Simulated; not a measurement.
# Al$_{63}$As: single-point calculation (part 2 of 2)

The same run, continued: Al$_{63}$As (defect cell, 64 atoms in the cell); DFT PBE, scalar-relativistic, plane waves, PAW, spin-polarised; cutoff 420 eV, 2×2×2 k-mesh, Gaussian smearing of 0.05 eV, collinear spins. The structure derives from a Materials Project entry.

The program's output, continued
```
  k-point 1 ↑: bands = ["-28.1597", "-28.1596", "-28.1550", "-28.1550", "-28.1525", "-4.2754", "-2.7332", "-2.4474", "-1.5945", "-1.5820", "-1.5802", "-1.3970", "-1.2118", "-1.1930", "-1.1781", "-0.6638", "-0.0994", "-0.0984", "-0.0584", "-0.0557", "-0.0434", "-0.0322", "-0.0264", "0.2620", "0.3154", "0.9629", "1.4180", "1.4215", "1.4968", "1.6231", "1.7317", "1.7532", "1.8206", "1.8532", "1.8540", "1.8567", "1.8658", "2.4935", "2.7975", "2.8334", "2.8788", "2.9678", "2.9842", "2.9979", "3.0131", "3.1298", "3.1408", "3.2442", "3.2511", "3.2983", "3.3102", "3.3316", "3.3369", "3.3378", "3.3425", "3.4199", "3.4855", "4.1103", "4.2376", "4.3347", "4.3714", "4.3728", "4.4614", "4.4695", "4.4770", "4.6701", "4.7121", "4.7464", "4.7909", "5.6068", "5.7485", "5.8811", "6.1254", "6.1837", "6.2663", "6.3723", "6.3768", "6.3866", "6.3877", "6.3892", "6.4018", "6.6966", "6.7222", "6.8369", "6.8986", "6.9116", "6.9262", "7.1762", "7.1865", "7.3366", "7.3409", "7.4104", "7.4510", "7.4989", "7.5107", "7.5394", "7.6372", "7.6597", "7.7213", "7.7927", "7.7963", "7.8104", "7.8139", "7.8149", "7.8177", "7.8202", "7.8270", "7.9623", "8.0303", "8.0484", "8.0578", "8.3020", "8.3884", "8.4267", "8.4650", "8.4799", "8.4822", "8.5039", "8.5045", "8.9981", "9.1332", "9.1643", "9.2768", "9.2803", "9.2846"]
  k-point 2 ↑: bands = ["-28.1597", "-28.1596", "-28.1550", "-28.1550", "-28.1525", "-4.2709", "-2.6405", "-2.4149", "-1.8849", "-1.8675", "-1.8610", "-1.4437", "-1.1133", "-0.8647", "-0.3680", "-0.3586", "-0.3421", "-0.3307", "-0.3175", "0.0366", "0.3557", "0.3682", "0.4291", "0.4351", "0.4372", "0.4403", "0.4472", "1.0333", "1.1443", "1.4820", "1.7608", "1.8574", "1.9069", "1.9395", "1.9417", "1.9477", "1.9485", "1.9570", "1.9633", "2.4567", "2.5685", "2.6061", "2.6414", "2.6845", "2.6911", "2.6989", "2.7079", "3.6923", "3.8798", "3.8877", "4.0206", "4.1200", "4.1314", "4.1446", "4.1531", "4.1617", "4.1815", "4.1893", "4.2150", "4.5782", "4.6406", "4.7084", "4.7769", "4.8183", "4.8406", "4.8464", "4.8549", "4.8621", "4.8802", "4.9221", "4.9342", "5.4702", "5.5760", "5.7029", "5.7178", "5.7269", "5.7911", "6.1695", "6.2599", "6.3249", "6.3761", "6.4083", "6.4591", "6.4766", "6.5107", "6.5272", "6.5365", "6.7745", "6.9239", "6.9514", "6.9793", "7.0034", "7.0570", "7.0894", "7.1088", "7.1413", "7.1648", "7.1811", "7.1854", "7.8288", "7.8730", "8.0402", "8.0496", "8.3665", "8.4262", "8.4550", "8.5202", "8.6059", "8.6090", "8.6373", "8.6790", "8.7675", "8.7828", "8.7863", "8.8175", "8.9067", "8.9143", "8.9825", "8.9917", "9.1357", "9.1936", "9.2321", "9.2354", "9.2719", "9.2785"]
  k-point 7 ↓: bands = ["-28.1597", "-28.1596", "-28.1550", "-28.1550", "-28.1525", "-4.2664", "-2.3660", "-2.3492", "-2.3402", "-2.0952", "-1.9744", "-1.4278", "-0.4709", "-0.4481", "-0.4441", "-0.4420", "-0.4266", "-0.4182", "-0.4150", "0.1182", "0.6344", "0.6563", "0.7030", "0.7072", "0.7224", "0.7237", "0.7447", "0.9288", "1.0263", "1.0495", "1.0530", "1.0908", "1.0956", "1.1156", "1.1190", "1.9290", "2.0090", "2.1941", "2.2071", "2.2087", "2.2272", "2.2282", "2.2292", "3.3330", "3.5324", "3.5957", "3.7349", "3.8141", "3.9341", "3.9527", "4.0076", "4.0588", "4.0658", "4.1163", "4.2065", "4.4930", "4.6657", "4.7398", "4.7779", "4.8301", "4.8445", "4.8493", "4.8515", "4.8660", "5.0938", "5.1433", "5.1760", "5.1882", "5.3775", "5.4041", "5.4204", "5.4390", "5.5017", "5.5860", "5.5891", "5.5968", "5.6160", "5.6171", "5.6197", "5.6229", "5.6571", "5.6671", "5.6821", "5.8608", "5.8937", "5.9581", "5.9620", "6.5513", "6.5656", "6.5899", "6.6969", "6.6985", "6.7104", "6.7161", "6.7263", "6.8088", "6.9321", "7.8343", "7.9403", "7.9934", "8.0143", "8.1319", "8.1447", "8.1655", "8.1679", "8.4242", "8.4404", "8.6386", "8.6519", "8.6587", "8.6656", "8.6691", "8.6729", "9.0202", "9.0636", "9.2364", "9.2752", "9.4449", "9.4612", "9.5013", "9.6161", "9.6342", "9.6748", "9.8703", "9.8937"]
--- Löwdin populations: 64 sites ---
  site symbol       q [e]    m [muB]
     0     As     15.0156     0.0000
     1     Al      2.9578     0.0000
     2     Al      2.9519     0.0000
     3     Al      2.9576     0.0000
     4     Al      2.9508     0.0000
     5     Al      2.9528    -0.0000
     6     Al      2.9574     0.0000
     7     Al      2.9452     0.0000
     8     Al      2.9296    -0.0000
     9     Al      2.9455     0.0000
    10     Al      2.9556    -0.0000
    11     Al      2.9529     0.0000
    12     Al      2.9492    -0.0000
    13     Al      2.9530     0.0000
    14     Al      2.9553     0.0000
    15     Al      2.9522     0.0000
    16     Al      2.9560     0.0000
    17     Al      2.9502    -0.0000
    18     Al      2.9519     0.0000
    19     Al      2.9468     0.0000
    20     Al      2.9514     0.0000
    21     Al      2.9498    -0.0000
    22     Al      2.9567    -0.0000
    23     Al      2.9567     0.0000
    24     Al      2.9529    -0.0000
    25     Al      2.9530     0.0000
    26     Al      2.9493    -0.0000
    27     Al      2.9529     0.0000
    28     Al      2.9547    -0.0000
    29     Al      2.9526     0.0000
    30     Al      2.9504    -0.0000
    31     Al      2.9518     0.0000
    32     Al      2.9480     0.0000
    33     Al      2.9580     0.0000
    34     Al      2.9584     0.0000
    35     Al      2.9497     0.0000
    36     Al      2.9484     0.0000
    37     Al      2.9493     0.0000
    38     Al      2.9530     0.0000
    39     Al      2.9565     0.0000
    40     Al      2.9570     0.0000
    41     Al      2.9493     0.0000
    42     Al      2.9525     0.0000
    43     Al      2.9525     0.0000
    44     Al      2.9522     0.0000
    45     Al      2.9516     0.0000
    46     Al      2.9527     0.0000
    47     Al      2.9515     0.0000
    48     Al      2.9521     0.0000
    49     Al      2.9502     0.0000
    50     Al      2.9568     0.0000
    51     Al      2.9500     0.0000
    52     Al      2.9569     0.0000
    53     Al      2.9569     0.0000
    54     Al      2.9528     0.0000
    55     Al      2.9541     0.0000
    56     Al      2.9534     0.0000
    57     Al      2.9533     0.0000
    58     Al      2.9535     0.0000
    59     Al      2.9518     0.0000
    60     Al      2.9512     0.0000
    61     Al      2.9529     0.0000
    62     Al      2.9564     0.0000
    63     Al      2.9501     0.0000
  spilling = 0.014642 (of n_electrons = 204.000000)
--- Band densities, each state counted as filled ---
  window                                       electrons  max residual (eV)  cut levels
  e_range: [-0.25, 0.25]             8.250000 + 8.250000             1.4e-4           0
  e_range: [-1.2, 0]               16.875000 + 16.875000             1.5e-6           0
  e_range: [0, 1.2]                16.375000 + 16.375000             1.3e-6           0
```

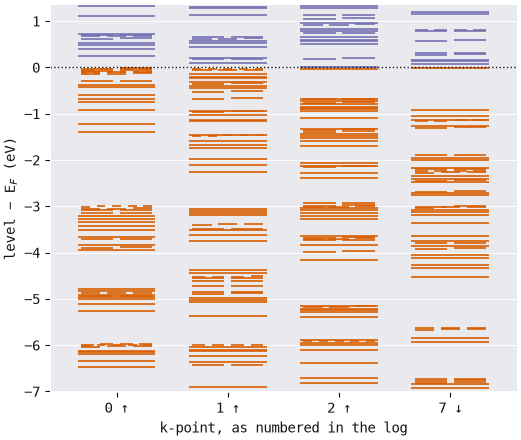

Figure 1. Kohn–Sham levels near the Fermi level (dotted) at the few k-points that the log prints; levels within 0.02 eV of each other stand side by side. The system is metallic on the full mesh.

The run was set up as follows.

The input
```yaml
crystal:
  lattice:
    - [-2.812455, -4.871316, 9.7337]
    - [-2.812455, -4.871316, -9.7337]
    - [11.249821, 0.0, 0.0]
  atoms:
    - { symbol: As, position: [0.1077925789, 0.2326275342, 0.3363536756] }
    - { symbol: Al, position: [0.104027617, 0.7292176918, 0.8331488551] }
    - { symbol: Al, position: [0.3545349567, 0.4793875097, 0.83322161] }
    - { symbol: Al, position: [0.6040532551, 0.2289059832, 0.8328254541] }
    - { symbol: Al, position: [0.8537306789, 0.4789962775, 0.5837018295] }
    - { symbol: Al, position: [0.1039827997, 0.2277663731, 0.5854633782] }
    - { symbol: Al, position: [0.6050965469, 0.2291915501, 0.3335362134] }
    - { symbol: Al, position: [0.3540314831, 0.9789621168, 0.3331789843] }
    - { symbol: Al, position: [0.6040596544, 0.7291740656, 0.3330291862] }
    - { symbol: Al, position: [0.8531565095, 0.4798926503, 0.3334264881] }
    - { symbol: Al, position: [0.853037041, 0.9782578757, 0.081964519] }
    - { symbol: Al, position: [0.1038052533, 0.7292074129, 0.0836008593] }
    - { symbol: Al, position: [0.3534419564, 0.4784947545, 0.0820124919] }
    - { symbol: Al, position: [0.6030005415, 0.2289048117, 0.0831802748] }
    - { symbol: Al, position: [0.6045621393, 0.7294145769, 0.8331090438] }
    - { symbol: Al, position: [0.8539848573, 0.4791434179, 0.8330971266] }
    - { symbol: Al, position: [0.103781228, 0.2286038395, 0.8332027591] }
    - { symbol: Al, position: [0.3562743164, 0.4820300039, 0.5846376307] }
    - { symbol: Al, position: [0.6055410113, 0.2293038026, 0.5837897175] }
    - { symbol: Al, position: [0.8540586794, 0.9790828596, 0.8330747373] }
    - { symbol: Al, position: [0.3542556229, 0.978582824, 0.5835104298] }
    - { symbol: Al, position: [0.6047631834, 0.7297071096, 0.5846966549] }
    - { symbol: Al, position: [0.85376037, 0.9788607747, 0.3345615971] }
    - { symbol: Al, position: [0.1042929928, 0.730133693, 0.3337401277] }
    - { symbol: Al, position: [0.3560422276, 0.4810086895, 0.3333055695] }
    - { symbol: Al, position: [0.3546476323, 0.9795944129, 0.0833223589] }
    - { symbol: Al, position: [0.6045130488, 0.7297028117, 0.0825701316] }
    - { symbol: Al, position: [0.8541037363, 0.4803808319, 0.0831547156] }
    - { symbol: Al, position: [0.1036793668, 0.2296457868, 0.0819255007] }
    - { symbol: Al, position: [0.3542056908, 0.9791003621, 0.8333303008] }
    - { symbol: Al, position: [0.8547323093, 0.9798784383, 0.5851302775] }
    - { symbol: Al, position: [0.1047093361, 0.7303684444, 0.5839649817] }
    - { symbol: Al, position: [0.1461167105, 0.0188140926, 0.1649295442] }
    - { symbol: Al, position: [0.1451108845, 0.520592988, 0.666150647] }
    - { symbol: Al, position: [0.3960023495, 0.2707768867, 0.6658036418] }
    - { symbol: Al, position: [0.6458910834, 0.0208457663, 0.6669422765] }
    - { symbol: Al, position: [0.8938573795, 0.2718163335, 0.4151831317] }
    - { symbol: Al, position: [0.1476816122, 0.0186644746, 0.4160462389] }
    - { symbol: Al, position: [0.6474836395, 0.0221923376, 0.1669148175] }
    - { symbol: Al, position: [0.3962701404, 0.7707701348, 0.1663977203] }
    - { symbol: Al, position: [0.6456479422, 0.5210824735, 0.1663914392] }
    - { symbol: Al, position: [0.891772793, 0.2716691224, 0.1634533301] }
    - { symbol: Al, position: [0.8952933707, 0.7696928317, 0.9154750255] }
    - { symbol: Al, position: [0.1457185824, 0.5206735007, 0.9165959025] }
    - { symbol: Al, position: [0.3955310789, 0.270696707, 0.9162435643] }
    - { symbol: Al, position: [0.6446930142, 0.0197422791, 0.9153852631] }
    - { symbol: Al, position: [0.6451702772, 0.5204077237, 0.6667555063] }
    - { symbol: Al, position: [0.8962504304, 0.2715999325, 0.6665383604] }
    - { symbol: Al, position: [0.1465815611, 0.0207067373, 0.6675253351] }
    - { symbol: Al, position: [0.3991090552, 0.2685371962, 0.4154187319] }
    - { symbol: Al, position: [0.6455376029, 0.0214006509, 0.4162091535] }
    - { symbol: Al, position: [0.8959460556, 0.7709955345, 0.6670273468] }
    - { symbol: Al, position: [0.3943255281, 0.7700663336, 0.4159867267] }
    - { symbol: Al, position: [0.6459691485, 0.5206930696, 0.4163381034] }
    - { symbol: Al, position: [0.8977050796, 0.772608647, 0.1677152472] }
    - { symbol: Al, position: [0.1450093049, 0.5206960002, 0.1671371065] }
    - { symbol: Al, position: [0.3950255341, 0.2695940079, 0.1662962298] }
    - { symbol: Al, position: [0.3961278356, 0.7708183403, 0.9165261335] }
    - { symbol: Al, position: [0.6459315562, 0.5213450327, 0.9164140635] }
    - { symbol: Al, position: [0.8953229546, 0.2707508701, 0.9152175567] }
    - { symbol: Al, position: [0.1462505206, 0.0206432032, 0.9158913056] }
    - { symbol: Al, position: [0.395497249, 0.7709389933, 0.6669054578] }
    - { symbol: Al, position: [0.8965208363, 0.7708172841, 0.4161431522] }
    - { symbol: Al, position: [0.1423648587, 0.523001825, 0.4158621566] }
magnetization:
  spin_polarized: true
basis:
  ecutwfc: 420
  fft_grid_basis: typed
kpoints:
  mp_grid: { grid: [2, 2, 2] }
hamiltonian:
  xc: pbe
  pseudopotentials: { kind: paw }
scf:
  occupations: { method: gaussian, width: 0.05 }
  n_extra_bands: 23
output:
  forces: true
  stress: false
  eigenvalues: true
  bader: false
  write_density: false
  volumetric_format: npy
  populations: true
  band_densities:
    - { e_range: [-0.25, 0.25] }
    - { e_range: [-1.2, 0.0] }
    - { e_range: [0.0, 1.2] }
  dos:
    e_range: [-30, 8]
    de: 0.02
    method: { smearing: { sigma: 0.03, scheme: gaussian } }
    projected: { site_lists: { Al: [Al], As: [As] } }
checkpoint:
  read: start.run
  write: ck
  compress: false
  write_wavefunctions: false
  write_every: 100000
```

Launched with:
```bash
dft run input.yaml --threads 4 --pin off --max-ram 10240MiB --backend cpu --events-out ev --progress --plain --runs-dir out
```

Key numbers

| quantity | value |
| --- | --- |
| outcome | converged |
| electrons treated | 204 |
| free energy | −38715.4131 eV |
| Fermi energy | 7.858 eV |
| gap on the k-point mesh | none (metallic) |
| net moment of the cell | 0.00 μB |
| integrated absolute moment | 0.00 μB |
| largest force (length of the vector) | 0.065 eV/Å |
| hardware | 4 threads of Arm Neoverse V2, 24 GiB of memory available, shared host |
| wall time | 3 min (CPU time 12 min) |
| peak memory | 4.4 GiB |

Remarks

Warnings of the run: no lower state was ruled out.
